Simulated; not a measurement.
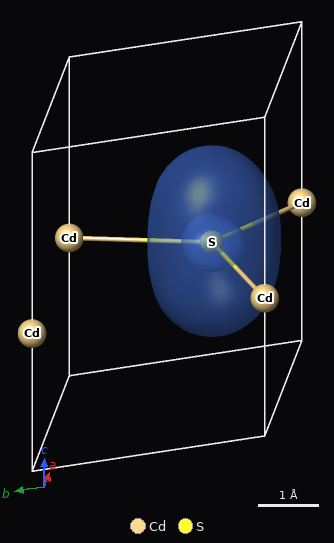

The picture shows: CdS. Isosurface of the ELF at 0.65 (blue), seen at an oblique angle. Core shells and regions of very low density are left out. Sticks mark near contacts.

Space group P3m1; a structure from a database of computed crystals, not necessarily the ambient phase; changed on purpose from its base cell (strained and moved within a subgroup).

These are results of DFT PBE, scalar-relativistic, plane waves, PAW, not measurements.

Core electrons are frozen (PAW), and the valence fields are smoothed inside the atomic spheres.

Identify the bonds, lone pairs and shells in this picture.

The surface consists of one region wrapped around S (its valence shell), counted in one cell of 2 atoms. Any copies at cell faces, edges or corners count once.

Values along some short contacts:
Cd–S (2.44 Å): the ELF peaks at about 0.85 in the valence shell of S, 0.8 Å from its nucleus, and is about 0.35 at the midpoint.

Cost: the PBE single point behind this (2 atoms in its input) needed 21 s (wall time) on one thread (processor not recorded). Command: `dft run input.yaml --threads 1 --pin off --max-ram 1331MiB --backend cpu --events-out ev --progress --plain --runs-dir out`. The program was a development build.
